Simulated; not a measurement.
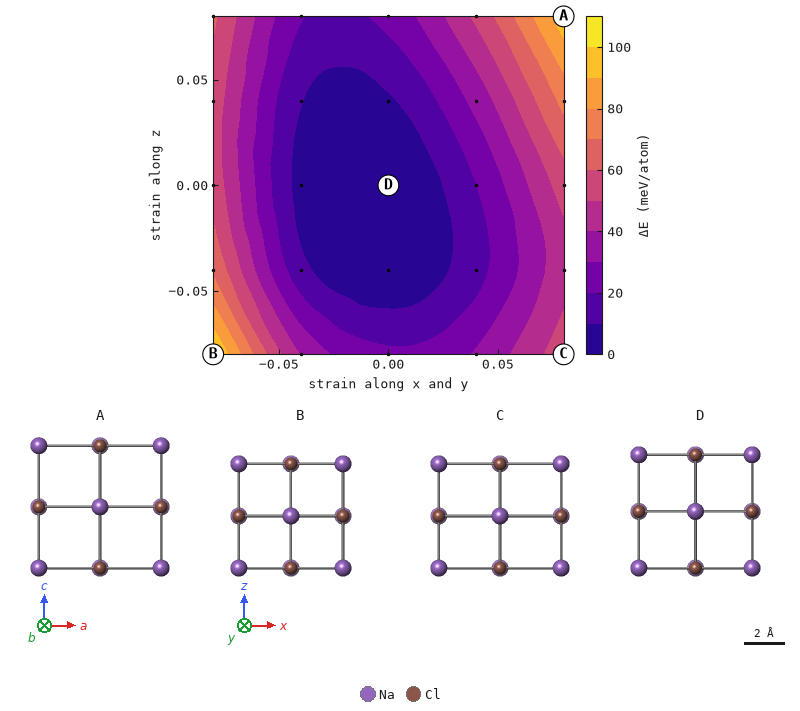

A scan of crystalline NaCl (Fm-3m): the cell is strained equally along x and y and separately along z, with the atoms kept at their fractional coordinates. x, y and z are the Cartesian axes of the input. The map is interpolated between the computed points (dots). The lettered frames are marked on it. The picture is a ball-and-stick view of the conventional cell (4 times the calculation's cell), seen along the b axis. Lengths and directions refer to the drawn axes.

Level of theory: DFT PBEsol, scalar-relativistic, plane waves, PAW. (plane-wave cutoff 420 eV; k-point mesh 8 × 8 × 8; occupations gaussian; smearing width 0.05 eV; no spin polarisation). Energies (free energies at the smearing named) are counted from the cell as listed in its source, which wasn't relaxed.

### Where is the lowest point of the map, and what else does it tell?

In pairs of (strain along x and y; strain along z): the lowest computed point lies at (0.000, 0.000) (0.0 meV/atom), the highest at (−0.080, −0.080) (100.4 meV/atom). The valley is tilted: raising the in-plane strain is made harder by raising the strain along z. Over the ranges scanned the energy rises more along the first axis, the in-plane strain. The pressure runs from −3.7 GPa at (0.080, 0.080) to 9.4 GPa at (−0.080, −0.080). The frames lie at A (0.080, 0.080): 95.9 meV/atom, B (−0.080, −0.080): 100.4 meV/atom, C (0.080, −0.080): 55.6 meV/atom, D (0.000, 0.000): 0.0 meV/atom.

Timing: 25 of the runs behind this (PBEsol single point; inputs of 2 atoms) needed 0.87 to 3.1 s of wall time each (median 2 s), on one thread of Arm Neoverse V2 (where recorded). Launch command of the longest: `dft run input.yaml --threads 1 --pin off --max-ram 1228MiB --backend cpu --events-out ev --progress --plain --runs-dir out`. Some hosts were shared, and the program was a development build.
